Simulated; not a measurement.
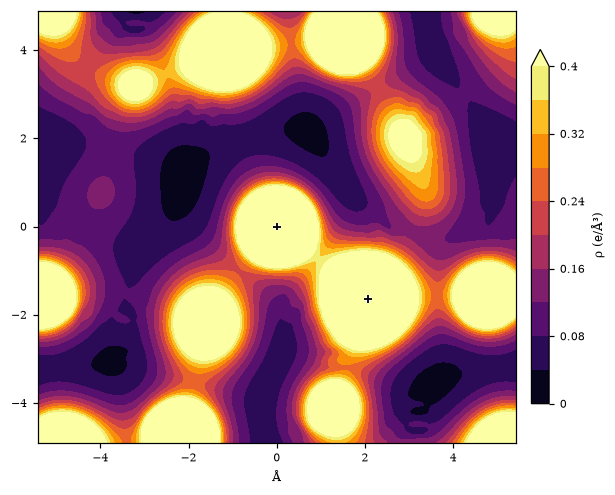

The valence pseudo-density on a plane through atoms (crosses mark nuclei in the plane).

These are results of DFT PBEsol, scalar-relativistic, plane waves, PAW, not measurements.

Candidates:
A. Te3As2, a = 14.14 Å, b = 4.03 Å, c = 9.74 Å, α = 90.00°, β = 96.13°, γ = 90.00°. Space group C2/m.
B. ZnSb, a = 6.15 Å, b = 7.67 Å, c = 8.06 Å, α = 90.00°, β = 90.00°, γ = 90.00°. Space group Pbca.

Q: Which candidate gave the map?

A: Candidate B: ZnSb on the (111) plane of the conventional cell, which holds Zn and Sb. Zn–Sb (2.65 Å): ρ is about 0.38 e/Å³ halfway.

Timing: of two timed runs behind this, the shorter took 2 min of wall time and the longer 2.8 min, on 8 threads of Arm Neoverse V1 or Intel Xeon Platinum 8259CL (Skylake/Cascade Lake). Shared hosts; development build.
